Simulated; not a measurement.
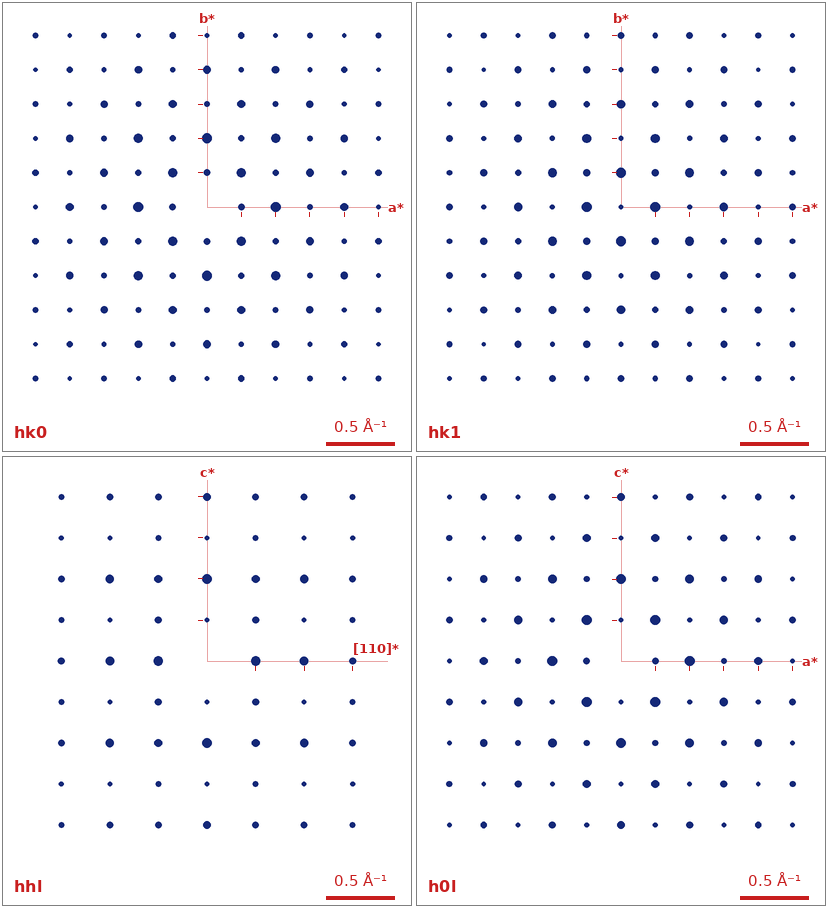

Simulated precession-type sections (X-rays; kinematic intensities, B = 0.5 Å²). The ticks mark integer indices of the conventional cell.

The compound is NdNiO2. Structure: the input geometry of an electronic-structure calculation (not necessarily at equilibrium).

Q: What cell do the layers give?

A: a* = 0.255, b* = 0.255, c* = 0.305 Å⁻¹; the cell is tetragonal with a = 3.92 Å, c = 3.28 Å.

Q: Which reflection conditions do the layers show?

A: Reflections are present only under these conditions. hkl: no condition; hk0: no condition; h0l: no condition; hhl: no condition; h00: no condition; 00l: no condition. The lattice is primitive (P).

Q: Which space groups fit?

A: The intensities have Laue symmetry 4/mmm (the hk0 layer shows 4mm, hk1 shows 4mm). With these conditions the candidates are P422 (No. 89), P4mm (No. 99), P-42m (No. 111), P-4m2 (No. 115), P4/mmm (No. 123). Diffraction geometry alone does not choose among them; the structure has P4/mmm.

Run time: the run behind this (8 atoms in its input) needed 18 s on 2 threads (processor not recorded). The program was a development build.
